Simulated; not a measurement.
Take the following structure.

```
Al
1.0
     2.52590    0.00000    0.00000
     0.00000    2.52590    0.00000
     0.00000    0.00000    2.52590
Al
1
Direct
  0.00000 0.00000 0.00000
```

Question: Work out the structure from the coordinates.

Answer: The element is aluminium. The symmetry is that of Pm-3m (No. 221), on a primitive cubic lattice. This arrangement goes by the name simple cubic (α-Po type). The cell holds one atom. Al is coordinated by six Al in an octahedral arrangement at 2.53 Å. The bonds build a three-dimensional framework.

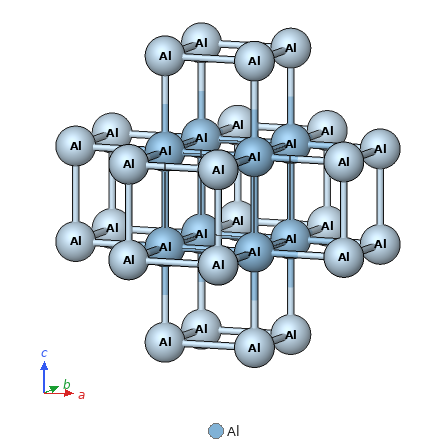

A ball-and-stick rendering, viewed slightly off an axis. Atoms at the boundary of the conventional unit cell (the box) are drawn once for each face, edge or corner they touch. Every bond is drawn to its end, so some atoms lie outside the box, in fainter colours. Colours: aluminium light blue.

Its origin is a structure listed in the Materials Project. The cell was then strained or its atoms displaced on purpose. A calculation with the program used it as input.

At this level of theory the run's own cell isn't at rest (compressed, at 19 GPa), so its distances can differ from those at equilibrium, the more so the softer the solid.

Run time: a run of the PBEsol single point behind this took 3 s of wall time on one thread of Intel Xeon at 2.7 GHz, with a peak memory of 0.34 GiB. Command: `dft run input.yaml --threads 1 --pin off --max-ram 2560MiB --backend cpu --events-out ev --progress --plain --runs-dir out`. The host was shared, and the program was a development build.
